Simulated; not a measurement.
**Sb: nudged elastic band (part 2 of 2)**

Sb (defect cell, 19 atoms in the cell); DFT PBE, scalar-relativistic, plane waves, PAW, no spin polarisation; cutoff 420 eV, 4×4×4 k-mesh, Gaussian smearing of 0.1 eV. The structure derives from an entry of the Crystallography Open Database. It belongs to a series of runs on one base structure; here: band between the two ends.

Geometry of the input (Å; fractional positions):
```
6.2209  -6.2209  3.1105
-6.2209  3.1105  6.2209
-6.2209  -3.1105  -6.2209
Sb 0.1964  0.2959  0.8981
Sb 0.3978  0.6019  0.7982
Sb 0.6022  0.8981  0.7018
Sb 0.0000  0.4951  0.4951
Sb 0.1964  0.7982  0.4005
Sb 0.6059  0.1638  0.9421
Sb 0.7987  0.4508  0.8479
Sb 0.2013  0.0492  0.6521
Sb 0.3941  0.3362  0.5579
Sb 0.6030  0.6521  0.4508
Sb 0.7782  0.9421  0.3362
Sb 0.0000  0.2500  0.2500
Sb 0.2218  0.5579  0.1638
Sb 0.3970  0.8479  0.0492
Sb 0.8036  0.2041  0.6019
Sb 0.3978  0.0995  0.2959
Sb 0.6022  0.4005  0.2041
Sb 0.8036  0.7018  0.0995
Sb 0.0000  0.0049  0.0049
```

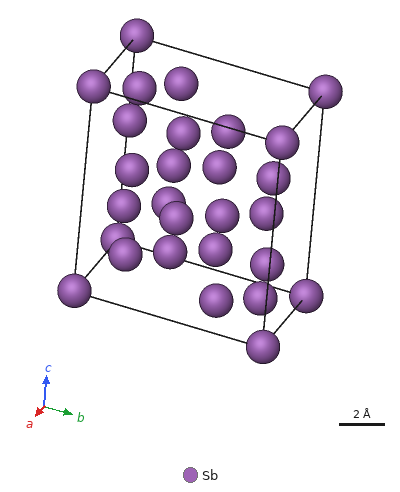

Figure 1. The input geometry (spheres-only view of the cell of the calculation, seen slightly off an axis).

Output, continued:
```
  k-point 0: bands = ["-20.0659", "-20.0581", "-20.0430", "-20.0210", "-20.0201", "-20.0089", "-20.0053", "-20.0031", "-20.0031", "-20.0011", "-19.9961", "-19.9954", "-19.9923", "-19.9896", "-19.9856", "-19.9802", "-19.9746", "-19.9731", "-19.9717", "-19.9707", "-19.9696", "-19.9691", "-19.9668", "-19.9641", "-19.9611", "-19.9597", "-19.9595", "-19.9516", "-19.9482", "-19.9473", "-19.9467", "-19.9447", "-19.9435", "-19.9423", "-19.9419", "-19.9387", "-19.9374", "-19.9374", "-19.9364", "-19.9359",
      "-19.9347", "-19.9338", "-19.9337", "-19.9330", "-19.9330", "-19.9319", "-19.9313", "-19.9303", "-19.9268", "-19.9252", "-19.9243", "-19.9237", "-19.9223", "-19.9198", "-19.9166", "-19.9161", "-19.9150", "-19.9145", "-19.9129", "-19.9123", "-19.9118", "-19.9108", "-19.9101", "-19.9084", "-19.9072", "-19.9061", "-19.9042", "-19.9036", "-19.9021", "-19.9019", "-19.9008", "-19.8996", "-19.8901", "-19.8899", "-19.8883", "-19.8867", "-19.8850", "-19.8845", "-19.8844", "-19.8822",
      "-19.8789", "-19.8746", "-19.8738", "-19.8732", "-19.8722", "-19.8714", "-19.8588", "-19.8546", "-19.8537", "-19.8523", "-19.8363", "-19.8193", "-19.8164", "-19.8101", "-19.7997", "-3.0024", "-1.0809", "-1.0307", "-0.9812", "-0.9671", "-0.8979", "-0.8481", "-0.7282", "-0.6681", "-0.6215", "-0.4385", "-0.4260", "0.0311", "0.6808", "1.7467", "2.0103", "2.0179", "2.4282", "2.7723", "3.8512", "4.8922", "5.0667", "5.1493", "5.2882", "5.8502",
      "5.9474", "6.0007", "6.4491", "6.4516", "6.4954", "6.6008", "6.7678", "6.7681", "6.8507", "6.9178", "7.0063", "7.1032", "7.1638", "7.1842", "7.1900", "7.4862", "7.7597", "7.7858", "8.0805", "8.3868", "8.4894", "8.5483", "8.5827", "8.5909", "8.7759", "9.2065", "9.7243", "9.9343", "10.3789", "10.6295", "10.7890", "11.2318", "11.2881", "11.8407", "11.9573", "12.2016", "12.4124", "12.4438", "12.5485", "12.5553",
      "12.5737", "12.6858", "12.7400", "12.7748", "12.7760", "12.8379", "12.8847", "12.8966", "12.9018", "12.9684", "13.1206"]
  k-point 1: bands = ["-20.0612", "-20.0512", "-20.0407", "-20.0295", "-20.0227", "-20.0191", "-20.0140", "-20.0057", "-19.9987", "-19.9954", "-19.9926", "-19.9906", "-19.9885", "-19.9830", "-19.9819", "-19.9807", "-19.9774", "-19.9766", "-19.9734", "-19.9725", "-19.9675", "-19.9673", "-19.9665", "-19.9620", "-19.9604", "-19.9591", "-19.9573", "-19.9560", "-19.9524", "-19.9511", "-19.9489", "-19.9476", "-19.9456", "-19.9445", "-19.9436", "-19.9431", "-19.9419", "-19.9412", "-19.9401", "-19.9375",
      "-19.9364", "-19.9356", "-19.9346", "-19.9331", "-19.9323", "-19.9299", "-19.9293", "-19.9277", "-19.9265", "-19.9257", "-19.9252", "-19.9234", "-19.9226", "-19.9220", "-19.9196", "-19.9171", "-19.9169", "-19.9157", "-19.9139", "-19.9119", "-19.9106", "-19.9101", "-19.9073", "-19.9061", "-19.9055", "-19.9041", "-19.9031", "-19.9015", "-19.9009", "-19.8999", "-19.8992", "-19.8938", "-19.8903", "-19.8886", "-19.8870", "-19.8868", "-19.8849", "-19.8847", "-19.8808", "-19.8789",
      "-19.8773", "-19.8759", "-19.8742", "-19.8723", "-19.8689", "-19.8613", "-19.8586", "-19.8554", "-19.8527", "-19.8463", "-19.8377", "-19.8242", "-19.8237", "-19.8137", "-19.8015", "-2.8654", "-1.7712", "-1.2582", "-1.1329", "-1.0342", "-0.9721", "-0.7722", "-0.6259", "-0.5000", "-0.2557", "-0.1829", "0.0551", "0.3981", "0.7213", "1.2304", "1.6755", "2.0102", "2.2797", "2.7928", "4.2197", "4.3983", "5.0368", "5.3572", "5.5503", "5.8495",
      "5.9581", "6.0884", "6.1564", "6.2475", "6.3379", "6.4589", "6.5315", "6.6531", "6.6875", "6.7732", "6.8480", "6.9805", "7.0195", "7.3218", "7.5087", "7.5746", "7.8287", "7.9103", "8.0786", "8.4168", "8.5058", "8.7663", "9.0406", "9.3813", "9.4732", "9.5711", "9.9680", "10.2492", "10.4176", "10.5858", "10.7584", "10.9920", "11.1471", "11.2182", "11.4564", "11.5922", "11.9209", "12.1167", "12.2546", "12.3280",
      "12.5050", "12.5734", "12.6987", "12.8604", "12.9055", "12.9195", "13.0750", "13.1836", "13.3467", "13.6902", "13.7575"]
  k-point 2: bands = ["-20.0485", "-20.0484", "-20.0376", "-20.0357", "-20.0337", "-20.0229", "-20.0092", "-20.0051", "-20.0049", "-19.9947", "-19.9900", "-19.9898", "-19.9858", "-19.9857", "-19.9837", "-19.9787", "-19.9761", "-19.9750", "-19.9740", "-19.9739", "-19.9719", "-19.9695", "-19.9685", "-19.9627", "-19.9577", "-19.9557", "-19.9548", "-19.9542", "-19.9538", "-19.9527", "-19.9502", "-19.9488", "-19.9479", "-19.9463", "-19.9456", "-19.9431", "-19.9427", "-19.9412", "-19.9385", "-19.9382",
      "-19.9370", "-19.9369", "-19.9363", "-19.9363", "-19.9338", "-19.9316", "-19.9305", "-19.9282", "-19.9274", "-19.9255", "-19.9236", "-19.9223", "-19.9216", "-19.9209", "-19.9192", "-19.9186", "-19.9177", "-19.9156", "-19.9147", "-19.9132", "-19.9093", "-19.9084", "-19.9077", "-19.9062", "-19.9058", "-19.9051", "-19.9025", "-19.8994", "-19.8993", "-19.8983", "-19.8973", "-19.8946", "-19.8934", "-19.8931", "-19.8867", "-19.8856", "-19.8827", "-19.8816", "-19.8798", "-19.8775",
      "-19.8774", "-19.8760", "-19.8715", "-19.8703", "-19.8603", "-19.8574", "-19.8531", "-19.8495", "-19.8454", "-19.8431", "-19.8422", "-19.8314", "-19.8287", "-19.8232", "-19.8036", "-2.5408", "-2.3434", "-1.3163", "-1.2316", "-1.1933", "-1.0169", "-0.7615", "-0.6328", "-0.2234", "-0.1195", "0.3821", "0.3910", "0.4547", "0.8927", "1.1666", "1.2359", "1.4708", "2.1721", "2.8117", "4.5346", "4.5950", "5.1489", "5.3019", "5.4568", "5.4738",
      "5.5527", "5.8780", "5.9386", "6.0059", "6.1474", "6.3588", "6.3772", "6.5729", "6.7789", "6.8497", "6.8758", "7.1813", "7.2919", "7.5323", "7.6209", "7.7910", "7.9826", "8.1974", "8.4438", "8.5048", "8.5309", "9.0176", "9.3297", "9.4571", "9.5304", "9.9008", "9.9423", "10.1076", "10.3276", "10.4417", "10.6701", "10.9695", "11.1558", "11.4473", "11.5016", "11.6632", "11.8796", "11.8904", "12.0920", "12.1343",
      "12.4482", "12.4801", "12.6988", "12.8548", "12.9497", "12.9573", "13.0706", "13.1699", "13.2412", "13.5592", "13.6991"]
  k-point 35: bands = ["-20.0660", "-20.0577", "-20.0456", "-20.0283", "-20.0273", "-20.0131", "-20.0055", "-19.9991", "-19.9988", "-19.9918", "-19.9898", "-19.9878", "-19.9823", "-19.9773", "-19.9759", "-19.9752", "-19.9737", "-19.9714", "-19.9705", "-19.9701", "-19.9690", "-19.9686", "-19.9650", "-19.9638", "-19.9627", "-19.9618", "-19.9595", "-19.9581", "-19.9578", "-19.9551", "-19.9526", "-19.9493", "-19.9483", "-19.9476", "-19.9466", "-19.9458", "-19.9445", "-19.9407", "-19.9405", "-19.9391",
      "-19.9373", "-19.9365", "-19.9359", "-19.9355", "-19.9350", "-19.9323", "-19.9313", "-19.9310", "-19.9263", "-19.9262", "-19.9255", "-19.9254", "-19.9250", "-19.9238", "-19.9213", "-19.9193", "-19.9176", "-19.9150", "-19.9149", "-19.9136", "-19.9088", "-19.9075", "-19.9052", "-19.9052", "-19.9042", "-19.9034", "-19.9027", "-19.9017", "-19.9002", "-19.8987", "-19.8971", "-19.8897", "-19.8875", "-19.8871", "-19.8854", "-19.8849", "-19.8828", "-19.8816", "-19.8800", "-19.8798",
      "-19.8755", "-19.8716", "-19.8713", "-19.8711", "-19.8709", "-19.8694", "-19.8650", "-19.8581", "-19.8524", "-19.8522", "-19.8333", "-19.8324", "-19.8166", "-19.8102", "-19.8004", "-2.2640", "-2.1163", "-1.8450", "-1.8202", "-1.3885", "-1.3814", "0.2108", "0.2151", "0.2499", "0.2549", "0.2857", "0.3626", "0.5462", "0.5943", "0.7403", "0.7899", "0.9768", "1.6956", "3.7313", "4.8728", "4.8749", "5.1638", "5.4892", "5.6292", "5.7057",
      "5.7167", "5.7530", "5.7535", "5.7699", "5.8910", "5.9020", "5.9978", "6.2208", "6.5048", "6.5953", "6.7539", "7.1412", "7.2049", "7.4706", "7.5473", "7.8865", "8.0045", "8.1675", "8.3851", "8.5679", "8.8693", "9.3682", "9.4300", "9.6115", "9.6185", "9.6427", "9.6639", "10.3339", "10.3890", "10.8402", "10.9497", "11.0330", "11.2198", "11.2496", "11.5631", "11.6081", "11.7295", "11.7793", "11.9573", "12.1063",
      "12.5588", "12.7762", "13.0301", "13.0803", "13.1956", "13.2321", "13.4110", "13.4867", "13.5763", "13.7252", "13.7774"]
this run last wrote the band of iteration 4 to [file]
--- NEB band (3 images, 4 band iterations, 42 SCF iterations) ---
  forward barrier  = 0.257149 eV
  backward barrier = 0.257149 eV
  lagrangian_above_aufbau_ev (what the smearing adds, to first order; not taken off the barriers): saddle image -0.019776 eV, end points -0.028424 and -0.028424 eV
  energies are F+E_penalty+E_count in eV, relative to image 0
  image     s (Å)  Δ vs image 0  max|band force component| (eV/Å)
      0    0.0000      0.000000                                 —
  *   1    1.5582      0.257149                          2.909e-2
      2    3.1164      0.000000                                 —
  highest-image geometry (image 1):
  cell:  # Å, volume = 601.8723 Å³
    - [6.2209225141, -6.2209225141, 3.1104612571]
    - [-6.2209225141, 3.1104612571, 6.2209225141]
    - [-6.2209225141, -3.1104612571, -6.2209225141]
  atoms:
    - { symbol: Sb, position: [0.19659655069288431, 0.2901696132958689, 0.8946288936265956] }
    - { symbol: Sb, position: [0.4003288847128226, 0.6014728002138705, 0.7994477250096488] }
    - { symbol: Sb, position: [0.5999999987240854, 0.9000000005272991, 0.7000000000693545] }
    - { symbol: Sb, position: [0.0034034496460694334, 0.509830375397762, 0.5053711021543669] }
    - { symbol: Sb, position: [0.19659655084658315, 0.8019676565172382, 0.40642693543448494] }
    - { symbol: Sb, position: [0.5994171254679467, 0.15876822252426204, 0.9406489009265984] }
    - { symbol: Sb, position: [0.7898892113785058, 0.4421294865293968, 0.8477597246322964] }
    - { symbol: Sb, position: [0.0999999974275263, -0.09999998835337298, 0.6999999870397726] }
    - { symbol: Sb, position: [0.41011078960598574, 0.3578705023685654, 0.5522402860256341] }
    - { symbol: Sb, position: [0.600582878839254, 0.6412317786512715, 0.4593510983746344] }
    - { symbol: Sb, position: [0.7976286234166108, 0.9554697679520601, 0.34215885601818846] }
    - { symbol: Sb, position: [-0.02023632446717453, 0.24047803251016286, 0.23928564467780927] }
    - { symbol: Sb, position: [0.2202363416956604, 0.5595219841606396, 0.16071435810747411] }
    - { symbol: Sb, position: [0.4023713650654734, 0.844530228521921, 0.057841135617181044] }
    - { symbol: Sb, position: [0.7996711109590806, 0.19852719152334306, 0.600552274055512] }
    - { symbol: Sb, position: [0.400328884232624, 0.10088115944008048, 0.2988560831974308] }
    - { symbol: Sb, position: [0.6000000015471167, 0.4000000000894087, 0.19999999985117328] }
    - { symbol: Sb, position: [0.799671109894522, 0.6991188365174495, 0.10114391828937305] }
    - { symbol: Sb, position: [0.0034034503144235724, -0.0019676483872265796, -0.006426923107527995] }
```

The last band as extended XYZ (Å, eV, eV/Å):
```
19
Lattice="6.2209 -6.2209 3.1105 -6.2209 3.1105 6.2209 -6.2209 -3.1105 -6.2209" Properties=species:S:1:pos:R:3:forces:R:3 image=0 energy=-123203.66700
Sb   -6.2063   -3.0949   -3.1357   -0.0064   0.0003  -0.0058
Sb   -6.2356   -3.0853    0.0156    0.0064   0.0058   0.0003
Sb   -6.2063   -3.1357    3.0949   -0.0064  -0.0058  -0.0003
Sb   -6.1603    0.0000    0.0000    0.0096   0.0000   0.0000
Sb   -6.2356    0.0156    3.0853    0.0064   0.0003  -0.0058
Sb   -3.1105   -6.1898   -2.9569    0.0000  -0.0170   0.0111
Sb   -3.1105   -6.2035    0.0145    0.0000  -0.0135  -0.0109
Sb   -3.1105   -3.1279   -3.1249    0.0000   0.0135   0.0109
Sb   -3.1105   -3.1416   -0.1536    0.0000   0.0170  -0.0111
Sb   -3.1105   -3.1249    3.1279    0.0000   0.0109  -0.0135
Sb   -3.1105   -2.9569    6.1898    0.0000   0.0111   0.0170
Sb   -3.1105    0.0000    0.0000    0.0000   0.0000   0.0000
Sb   -3.1105   -0.1536    3.1416    0.0000  -0.0111  -0.0170
Sb   -3.1105    0.0145    6.2035    0.0000  -0.0109   0.0135
Sb   -0.0147   -6.2365    0.0252    0.0064  -0.0003   0.0058
Sb    0.0147   -3.0853    0.0156   -0.0064   0.0058   0.0003
Sb   -0.0147   -3.1357    3.0949    0.0064  -0.0058  -0.0003
Sb    0.0147   -3.1261    6.2461   -0.0064  -0.0003   0.0058
Sb   -0.0607    0.0000    0.0000   -0.0096   0.0000   0.0000
19
Lattice="6.2209 -6.2209 3.1105 -6.2209 3.1105 6.2209 -6.2209 -3.1105 -6.2209" Properties=species:S:1:pos:R:3:forces:R:3 image=1 energy=-123203.40985
Sb   -6.1475   -3.1032   -3.1488   -0.0024  -0.0023  -0.0066
Sb   -6.2246   -3.1062    0.0136   -0.0027  -0.0002   0.0112
Sb   -6.2209   -3.1105    3.1105    0.0000   0.0000   0.0000
Sb   -6.2943   -0.0073    0.0383    0.0024   0.0023   0.0066
Sb   -6.2943    0.0073    3.0721    0.0024  -0.0023  -0.0066
Sb   -3.1105   -6.1609   -2.9996    0.0000  -0.0119   0.0291
Sb   -3.1105   -6.1755   -0.0665    0.0000   0.0175  -0.0046
Sb   -3.1105   -3.1105   -4.6657    0.0000   0.0000   0.0000
Sb   -3.1105   -3.1558    0.0665    0.0000  -0.0175   0.0046
Sb   -3.1105   -3.1704    2.9996    0.0000   0.0119  -0.0291
Sb   -3.1105   -3.0543    6.2964    0.0000   0.0032   0.0114
Sb   -3.1105    0.1296   -0.0555    0.0000   0.0152  -0.0066
Sb   -3.1105   -0.1296    3.1660    0.0000  -0.0152   0.0066
Sb   -3.1105   -0.0562    6.1455    0.0000  -0.0032  -0.0114
Sb    0.0037   -6.2252   -0.0136    0.0027   0.0002  -0.0112
Sb    0.0037   -3.1062    0.0136    0.0027  -0.0002   0.0112
Sb    0.0000   -3.1105    3.1105    0.0000   0.0000   0.0000
Sb   -0.0037   -3.1147    6.2073   -0.0027   0.0002  -0.0112
Sb    0.0734   -0.0073    0.0383   -0.0024   0.0023   0.0066
19
Lattice="6.2209 -6.2209 3.1105 -6.2209 3.1105 6.2209 -6.2209 -3.1105 -6.2209" Properties=species:S:1:pos:R:3:forces:R:3 image=2 energy=-123203.66700
Sb   -6.2816   -3.1105   -3.1105   -0.0096   0.0000   0.0000
Sb   -6.2063   -3.0949   -0.0252   -0.0064   0.0003  -0.0058
Sb   -6.2356   -3.0853    3.1261    0.0064   0.0058   0.0003
Sb   -6.2356   -0.0156    0.0252    0.0064  -0.0003   0.0058
Sb   -6.1603    0.0000    3.1105    0.0096   0.0000   0.0000
Sb   -3.1105   -6.2065   -3.1279    0.0000  -0.0109   0.0135
Sb   -3.1105   -6.1898    0.1536    0.0000  -0.0170   0.0111
Sb   -3.1105   -3.0930   -6.2065    0.0000  -0.0135  -0.0109
Sb   -3.1105   -3.1279   -0.0145    0.0000   0.0135   0.0109
Sb   -3.1105   -3.1416    2.9569    0.0000   0.0170  -0.0111
Sb   -3.1105   -3.1249    6.2383    0.0000   0.0109  -0.0135
Sb   -3.1105    0.1536   -0.0311    0.0000   0.0111   0.0170
Sb   -3.1105    0.0000    3.1105    0.0000   0.0000   0.0000
Sb   -3.1105   -0.1536    6.2520    0.0000  -0.0111  -0.0170
Sb    0.0147   -6.2461   -0.0156   -0.0064  -0.0058  -0.0003
Sb   -0.0147   -3.0949   -0.0252    0.0064   0.0003  -0.0058
Sb    0.0147   -3.0853    3.1261   -0.0064   0.0058   0.0003
Sb   -0.0147   -3.1357    6.2053    0.0064  -0.0058  -0.0003
Sb    0.0147   -0.0156    0.0252   -0.0064  -0.0003   0.0058
```

Summary:

```csv
quantity,value
outcome,converged
"highest image above the start",0.257 eV
"highest image above the end",0.257 eV
electrons treated,285
wall time,8.4 min (CPU time 31 min)
peak memory,5.8 GiB
```

Notes:

Whether the highest image is a saddle point, and of what order, was not checked.
